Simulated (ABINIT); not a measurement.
Effective mass calculation of TiO₂ (part 3 of 3)

TiO₂ (6 atoms in the cell); Kohn-Sham DFT of a periodic cell, PBE, PseudoDojo NC SR PBE v0.4.1 standard, no spin polarisation (ABINIT 10.8.3); cutoff 952.4 eV, 4×4×6 k-mesh, fixed occupations. The structure derives from a Materials Project entry.

Geometry of the input (Å; fractional positions):
```
4.5998  0.0000  0.0000
0.0000  4.5998  0.0000
0.0000  0.0000  2.9592
Ti 0.0000  0.0000  0.5000
Ti 0.5000  0.5000  0.0000
O  0.3043  0.3043  0.5000
O  0.1957  0.8043  0.0000
O  0.8043  0.1957  0.0000
O  0.6957  0.6957  0.5000
```

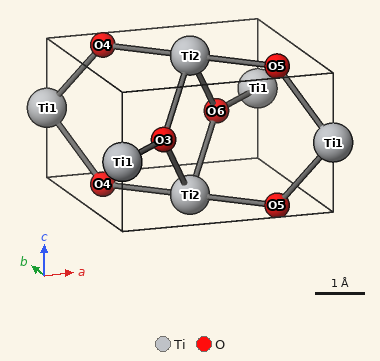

Figure 1. The structure as given in the input (ball-and-stick view of the cell of the calculation, seen slightly off an axis; atoms are numbered from 1 in the order of the input).

The program's output, continued
```
--- !DatasetInfo
iteration_state: {dtset: 3, }
dimensions: {natom: 6, nkpt: 1, mband: 30, nsppol: 1, nspinor: 1, nspden: 1, mpw: 4163, }
cutoff_energies: {ecut:  35.0, pawecutdg:  -1.0, }
electrons: {nelect:   4.80000000E+01, charge:   0.00000000E+00, occopt:   1.00000000E+00, tsmear:   1.00000000E-02, }
meta: {optdriver: 1, rfelfd: 2, }
...

 mkfilename : getwfk/=0, take file _WFK from output of DATASET   2.

 mkfilename : getden/=0, take file _DEN from output of DATASET   1.

 Exchange-correlation functional for the present dataset will be:
  GGA: Perdew-Burke-Ernzerhof functional - ixc=11
  J.P.Perdew, K.Burke, M.Ernzerhof, PRL 77, 3865 (1996)

 Real(R)+Recip(G) space primitive vectors, cartesian coordinates (Bohr,Bohr^-1):
 R(1)=  8.6924328  0.0000000  0.0000000  G(1)=  0.1150426  0.0000000  0.0000000
 R(2)=  0.0000000  8.6924328  0.0000000  G(2)=  0.0000000  0.1150426  0.0000000
 R(3)=  0.0000000  0.0000000  5.5921032  G(3)=  0.0000000  0.0000000  0.1788236
 Unit cell volume ucvol=  4.2253030E+02 bohr^3
 Angles (23,13,12)=  9.00000000E+01  9.00000000E+01  9.00000000E+01 degrees
 setup1 : take into account q-point for computing boxcut.

 getcut: wavevector=  0.0000  0.0000  0.0000  ngfft=  48  48  30
         ecut(hartree)=     35.000   => boxcut(ratio)=   2.01441

--- Pseudopotential description ------------------------------------------------
- pspini: atom type   1  psp file is ./Ti.upf
  22.00000  12.00000  171031                  znucl, zion, pspdat
12 -101130 2 -1 1586                          pspcod,pspxc,lmax,lloc,mmax
     nproj     2     2     2

- pspini: atom type   2  psp file is ./O.upf
   8.00000   6.00000  171031                  znucl, zion, pspdat
12 -101130 2 -1 936                           pspcod,pspxc,lmax,lloc,mmax
     nproj     2     2     1

--------------------------------------------------------------------------------

 ==>  initialize data related to q vector <==

 The list of irreducible perturbations for this q vector is:
    1)    idir= 1    ipert=   7
    2)    idir= 2    ipert=   7
    3)    idir= 3    ipert=   7

================================================================================

--------------------------------------------------------------------------------
 Perturbation wavevector (in red.coord.)   0.000000  0.000000  0.000000
 Perturbation : derivative vs k along direction   1
 The set of symmetries contains only one element for this perturbation.
 symkpt : not enough symmetry to change the number of k points.

--------------------------------------------------------------------------------

--------------------------------------------------------------------------------

 Initialisation of the first-order wave-functions :
  ireadwf=   0

--- !BeginCycle
iteration_state: {dtset: 3, }
solver: {iscf: -3, nstep: 200, nline: 4, wfoptalg: 0, }
tolerances: {tolwfr: 1.00E-20, }
...

     iter   2DEtotal(Ha)        deltaE(Ha) residm    vres2
-ETOT  1  -28.435711703390     -2.844E+01 5.225E-02 0.000E+00
 ETOT  2  -28.587110335430     -1.514E-01 4.271E-03 0.000E+00
 ETOT  3  -28.593315346285     -6.205E-03 1.050E-04 0.000E+00
 ETOT  4  -28.593647829380     -3.325E-04 1.703E-05 0.000E+00
 ETOT  5  -28.593669331111     -2.150E-05 6.165E-07 0.000E+00
 ETOT  6  -28.593670837947     -1.507E-06 8.930E-08 0.000E+00
 ETOT  7  -28.593670957126     -1.192E-07 4.252E-09 0.000E+00
 ETOT  8  -28.593670966996     -9.870E-09 7.598E-10 0.000E+00
 ETOT  9  -28.593670967828     -8.322E-10 3.187E-11 0.000E+00
 ETOT 10  -28.593670967900     -7.104E-11 5.395E-12 0.000E+00
 ETOT 11  -28.593670967906     -6.168E-12 2.468E-13 0.000E+00
 ETOT 12  -28.593670967906     -4.476E-13 3.834E-14 0.000E+00
 ETOT 13  -28.593670967906     -7.105E-15 1.947E-15 0.000E+00
 ETOT 14  -28.593670967906     -2.842E-14 2.748E-16 0.000E+00
 ETOT 15  -28.593670967906     -5.329E-14 1.543E-17 0.000E+00
 ETOT 16  -28.593670967906      1.101E-13 2.396E-18 0.000E+00
 ETOT 17  -28.593670967906     -1.421E-14 2.031E-19 0.000E+00
 ETOT 18  -28.593670967906     -1.066E-14 3.546E-19 0.000E+00
 ETOT 19  -28.593670967906     -7.105E-15 3.010E-20 0.000E+00
 ETOT 20  -28.593670967906      0.000E+00 5.258E-20 0.000E+00
 ETOT 21  -28.593670967906      0.000E+00 9.602E-21 0.000E+00

 At SCF step   21   max residual=  9.60E-21 < tolwfr=  1.00E-20 =>converged.
================================================================================

 ----iterations are completed or convergence reached----

 Mean square residual over all n,k,spin=   58.694E-22; max=  96.018E-22
 dfpt_looppert : ek2=    5.0158933059E+01
          f-sum rule ratio=    1.2086799516E+00
 Expectation of eigenvalue derivatives (hartree) for nkpt=   1  k points:
  (in case of degenerate eigenvalues, averaged derivative)
 kpt#   1, nband= 30, wtk=  1.00000, kpt=  0.0000  0.0000  0.0000 (reduced coord)
  -0.00000   -0.00000    0.00000    0.00000    0.00000    0.00000    0.00000   -0.00000
  -0.00000   -0.00000   -0.00000   -0.00000    0.00000   -0.00000   -0.00000    0.00000
   0.00000   -0.00000   -0.00000   -0.00000   -0.00000    0.00000    0.00000   -0.00000
   0.00000    0.00000    0.00000   -0.00000   -0.00000    0.00004

 2DEtotal=   -0.2859367097E+02 Ha. Also 2DEtotal=   -0.778073424898E+03 eV
    (  non-var. 2DEtotal :   -2.8593670968E+01 Ha)

--------------------------------------------------------------------------------
 Perturbation wavevector (in red.coord.)   0.000000  0.000000  0.000000
 Perturbation : derivative vs k along direction   2
 The set of symmetries contains only one element for this perturbation.
 symkpt : not enough symmetry to change the number of k points.

--------------------------------------------------------------------------------

--------------------------------------------------------------------------------

 Initialisation of the first-order wave-functions :
  ireadwf=   0

--- !BeginCycle
iteration_state: {dtset: 3, }
solver: {iscf: -3, nstep: 200, nline: 4, wfoptalg: 0, }
tolerances: {tolwfr: 1.00E-20, }
...

     iter   2DEtotal(Ha)        deltaE(Ha) residm    vres2
-ETOT  1  -28.457737672983     -2.846E+01 5.225E-02 0.000E+00
 ETOT  2  -28.589424701409     -1.317E-01 4.271E-03 0.000E+00
 ETOT  3  -28.594935156921     -5.510E-03 1.050E-04 0.000E+00
 ETOT  4  -28.595244660516     -3.095E-04 1.702E-05 0.000E+00
 ETOT  5  -28.595265614191     -2.095E-05 6.165E-07 0.000E+00
 ETOT  6  -28.595267134597     -1.520E-06 8.274E-08 0.000E+00
 ETOT  7  -28.595267253148     -1.186E-07 4.252E-09 0.000E+00
 ETOT  8  -28.595267263016     -9.868E-09 6.319E-10 0.000E+00
 ETOT  9  -28.595267263853     -8.368E-10 3.187E-11 0.000E+00
 ETOT 10  -28.595267263925     -7.164E-11 4.405E-12 0.000E+00
 ETOT 11  -28.595267263931     -6.203E-12 2.468E-13 0.000E+00
 ETOT 12  -28.595267263932     -6.004E-13 3.118E-14 0.000E+00
 ETOT 13  -28.595267263932     -1.421E-14 1.947E-15 0.000E+00
 ETOT 14  -28.595267263932      3.197E-14 4.221E-16 0.000E+00
 ETOT 15  -28.595267263932      0.000E+00 1.833E-16 0.000E+00
 ETOT 16  -28.595267263932     -8.882E-14 9.357E-17 0.000E+00
 ETOT 17  -28.595267263932      2.132E-14 4.076E-17 0.000E+00
 ETOT 18  -28.595267263931      1.066E-13 2.081E-17 0.000E+00
 ETOT 19  -28.595267263932     -3.553E-14 9.084E-18 0.000E+00
 ETOT 20  -28.595267263932      7.105E-15 4.637E-18 0.000E+00
 ETOT 21  -28.595267263932      3.553E-15 2.027E-18 0.000E+00
 ETOT 22  -28.595267263932      0.000E+00 1.034E-18 0.000E+00
 ETOT 23  -28.595267263932     -2.132E-14 4.524E-19 0.000E+00
 ETOT 24  -28.595267263932      1.776E-14 2.309E-19 0.000E+00
 ETOT 25  -28.595267263932     -2.132E-14 1.010E-19 0.000E+00
 ETOT 26  -28.595267263932     -7.105E-15 5.155E-20 0.000E+00
 ETOT 27  -28.595267263932      3.553E-15 2.256E-20 0.000E+00
 ETOT 28  -28.595267263932      7.105E-15 1.151E-20 0.000E+00
 ETOT 29  -28.595267263932     -3.553E-15 9.869E-21 0.000E+00

 At SCF step   29   max residual=  9.87E-21 < tolwfr=  1.00E-20 =>converged.
================================================================================

 ----iterations are completed or convergence reached----

 Mean square residual over all n,k,spin=   57.319E-22; max=  98.687E-22
 dfpt_looppert : ek2=    5.0158933059E+01
          f-sum rule ratio=    1.2087820787E+00
 Expectation of eigenvalue derivatives (hartree) for nkpt=   1  k points:
  (in case of degenerate eigenvalues, averaged derivative)
 kpt#   1, nband= 30, wtk=  1.00000, kpt=  0.0000  0.0000  0.0000 (reduced coord)
  -0.00000    0.00000   -0.00000   -0.00000   -0.00000   -0.00000   -0.00000   -0.00000
   0.00000   -0.00000   -0.00000   -0.00000   -0.00000   -0.00000   -0.00000   -0.00000
  -0.00000   -0.00000   -0.00000    0.00000   -0.00000   -0.00000   -0.00000   -0.00000
   0.00000    0.00000   -0.00000    0.00000    0.00000   -0.00007

 2DEtotal=   -0.2859526726E+02 Ha. Also 2DEtotal=   -0.778116862326E+03 eV
    (  non-var. 2DEtotal :   -2.8595267264E+01 Ha)

--------------------------------------------------------------------------------
 Perturbation wavevector (in red.coord.)   0.000000  0.000000  0.000000
 Perturbation : derivative vs k along direction   3
 The set of symmetries contains only one element for this perturbation.
 symkpt : not enough symmetry to change the number of k points.

--------------------------------------------------------------------------------

--------------------------------------------------------------------------------

 Initialisation of the first-order wave-functions :
  ireadwf=   0

--- !BeginCycle
iteration_state: {dtset: 3, }
solver: {iscf: -3, nstep: 200, nline: 4, wfoptalg: 0, }
tolerances: {tolwfr: 1.00E-20, }
...

     iter   2DEtotal(Ha)        deltaE(Ha) residm    vres2
-ETOT  1  -67.949046815200     -6.795E+01 1.946E-01 0.000E+00
 ETOT  2  -68.390225016101     -4.412E-01 1.542E-02 0.000E+00
 ETOT  3  -68.409008957712     -1.878E-02 1.478E-04 0.000E+00
 ETOT  4  -68.409947864789     -9.389E-04 3.954E-05 0.000E+00
 ETOT  5  -68.410001947460     -5.408E-05 5.582E-07 0.000E+00
 ETOT  6  -68.410005169231     -3.222E-06 1.788E-07 0.000E+00
 ETOT  7  -68.410005387864     -2.186E-07 4.074E-09 0.000E+00
 ETOT  8  -68.410005403605     -1.574E-08 1.257E-09 0.000E+00
 ETOT  9  -68.410005404776     -1.171E-09 2.588E-11 0.000E+00
 ETOT 10  -68.410005404865     -8.848E-11 8.217E-12 0.000E+00
 ETOT 11  -68.410005404872     -7.077E-12 1.623E-13 0.000E+00
 ETOT 12  -68.410005404872     -5.116E-13 5.218E-14 0.000E+00
 ETOT 13  -68.410005404872     -1.990E-13 1.023E-15 0.000E+00
 ETOT 14  -68.410005404872      1.990E-13 3.342E-16 0.000E+00
 ETOT 15  -68.410005404872      1.137E-13 4.272E-17 0.000E+00
 ETOT 16  -68.410005404872      5.684E-14 3.713E-18 0.000E+00
 ETOT 17  -68.410005404872     -2.274E-13 4.905E-18 0.000E+00
 ETOT 18  -68.410005404872      4.263E-14 4.307E-19 0.000E+00
 ETOT 19  -68.410005404872      5.684E-14 5.678E-19 0.000E+00
 ETOT 20  -68.410005404872     -2.842E-14 5.025E-20 0.000E+00
 ETOT 21  -68.410005404872      0.000E+00 6.609E-20 0.000E+00
 ETOT 22  -68.410005404872      1.421E-14 9.722E-21 0.000E+00

 At SCF step   22   max residual=  9.72E-21 < tolwfr=  1.00E-20 =>converged.
================================================================================

 ----iterations are completed or convergence reached----

 Mean square residual over all n,k,spin=   63.000E-22; max=  97.216E-22
 dfpt_looppert : ek2=    1.2119386029E+02
          f-sum rule ratio=    1.1676158459E+00
 Expectation of eigenvalue derivatives (hartree) for nkpt=   1  k points:
  (in case of degenerate eigenvalues, averaged derivative)
 kpt#   1, nband= 30, wtk=  1.00000, kpt=  0.0000  0.0000  0.0000 (reduced coord)
  -0.00000   -0.00000   -0.00000   -0.00000   -0.00000   -0.00000    0.00000    0.00000
  -0.00000    0.00000   -0.00000   -0.00000    0.00000   -0.00000    0.00000    0.00000
   0.00000    0.00000    0.00000    0.00000   -0.00000    0.00000    0.00000    0.00000
  -0.00000    0.00000   -0.00000   -0.00000   -0.00000   -0.00007

 2DEtotal=   -0.6841000540E+02 Ha. Also 2DEtotal=   -0.186153108016E+04 eV
    (  non-var. 2DEtotal :   -6.8410005405E+01 Ha)

 CALCULATION OF EFFECTIVE MASSES
 NOTE : Additional infos (eff. mass eigenvalues, eigenvectors and, if degenerate, average mass) are available in stdout.

 K-point ( 0.000, 0.000, 0.000) | band =    24
 Effective mass tensor:
             -2.4272040855             -0.0000005159              0.0000011621
             -0.0000005159             -2.4272041415             -0.0000016569
              0.0000011621             -0.0000016569             -4.1386799415
 Effective mass tensor eigenvalues:
             -4.1386799415             -2.4272046301             -2.4272035968
 Angular average effective mass 1/(<1/m>)=  -2.8152723404
 Angular average effective mass for Frohlich model (<m**0.5>)**2=  -2.8636608211
 Effective masses along directions: (cart. coord. / red. coord. -> eff. mass)
    1:   1.000000  0.000000  0.000000 /   1.000000  0.000000  0.000000 ->  -2.4272040855
    2:   0.000000  1.000000  0.000000 /   0.000000  1.000000  0.000000 ->  -2.4272041415
    3:   0.000000  0.000000  1.000000 /   0.000000  0.000000  1.000000 ->  -4.1386799415
    4:   0.707107  0.707107  0.000000 /   0.707107  0.707107  0.000000 ->  -2.4272046294
    5:   0.577350  0.577350  0.577350 /   0.643640  0.643640  0.414073 ->  -2.8152730633

 K-point ( 0.000, 0.000, 0.000) | band =    25
 Effective mass tensor:
              1.1565952488             -0.0000000024             -0.0000000053
             -0.0000000024              1.1565952867             -0.0000000433
             -0.0000000053             -0.0000000433              0.5719840515
 Effective mass tensor eigenvalues:
              0.5719840515              1.1565952486              1.1565952868
 Angular average effective mass 1/(<1/m>)=   0.8626852739
 Angular average effective mass for Frohlich model (<m**0.5>)**2=   0.8945690201
 Effective masses along directions: (cart. coord. / red. coord. -> eff. mass)
    1:   1.000000  0.000000  0.000000 /   1.000000  0.000000  0.000000 ->   1.1565952488
    2:   0.000000  1.000000  0.000000 /   0.000000  1.000000  0.000000 ->   1.1565952867
    3:   0.000000  0.000000  1.000000 /   0.000000  0.000000  1.000000 ->   0.5719840515
    4:   0.707107  0.707107  0.000000 /   0.707107  0.707107  0.000000 ->   1.1565952653
    5:   0.577350  0.577350  0.577350 /   0.643640  0.643640  0.414073 ->   0.8626852365

 END OF EFFECTIVE MASSES SECTION

================================================================================

 ---- first-order wavefunction calculations are completed ----

 Total localisation tensor (bohr^2) in cartesian coordinates
  WARNING : still subject to testing - especially symmetries.
      direction              matrix element
   alpha     beta       real part   imaginary part
     1        1       1.2647440064   -0.0000000000
     1        2       0.0000000000    0.0000000000
     1        3       0.0000000000    0.0000000000
     2        1       0.0000000000    0.0000000000
     2        2       1.2649652066   -0.0000000000
     2        3       0.0000000000    0.0000000000
     3        1       0.0000000000    0.0000000000
     3        2       0.0000000000    0.0000000000
     3        3       1.3611473049    0.0000000000

 respfn : d/dk was computed, but no 2DTE, so no DDB output.

== END DATASET(S) ==============================================================
================================================================================

 -outvars: echo values of variables after computation  --------
            acell      1.0000000000E+00  1.0000000000E+00  1.0000000000E+00 Bohr
           etotal1    -1.8520804220E+02
           etotal3    -6.8410005405E+01
            fcart1    -0.0000000000E+00  9.0350181040E-21 -0.0000000000E+00
                      -0.0000000000E+00  9.0350181040E-21 -0.0000000000E+00
                       2.8104105363E-04  2.8104105363E-04 -0.0000000000E+00
                      -2.8104105363E-04  2.8104105363E-04 -0.0000000000E+00
                       2.8104105363E-04 -2.8104105363E-04 -0.0000000000E+00
                      -2.8104105363E-04 -2.8104105363E-04 -0.0000000000E+00
            rprim      8.6924327600E+00  0.0000000000E+00  0.0000000000E+00
                       0.0000000000E+00  8.6924327600E+00  0.0000000000E+00
                       0.0000000000E+00  0.0000000000E+00  5.5921031727E+00
           strten1    -5.9860405273E-05 -5.9860405273E-05 -3.3667715691E-05
                       0.0000000000E+00  0.0000000000E+00  0.0000000000E+00
           xangst      0.0000000000E+00  0.0000000000E+00  1.4796067790E+00
                       2.2999186604E+00  2.2999186604E+00  0.0000000000E+00
                       1.3998285652E+00  1.3998285652E+00  1.4796067790E+00
                       9.0009009514E-01  3.6997472256E+00  0.0000000000E+00
                       3.6997472256E+00  9.0009009514E-01  0.0000000000E+00
                       3.2000087555E+00  3.2000087555E+00  1.4796067790E+00
             xred      0.0000000000E+00  0.0000000000E+00  5.0000000000E-01
                       5.0000000000E-01  5.0000000000E-01  0.0000000000E+00
                       3.0432132000E-01  3.0432132000E-01  5.0000000000E-01
                       1.9567868000E-01  8.0432132000E-01  0.0000000000E+00
                       8.0432132000E-01  1.9567868000E-01  0.0000000000E+00
                       6.9567868000E-01  6.9567868000E-01  5.0000000000E-01
 Calculation completed.
```

Command: `abinit run.abi > log 2>&1`.
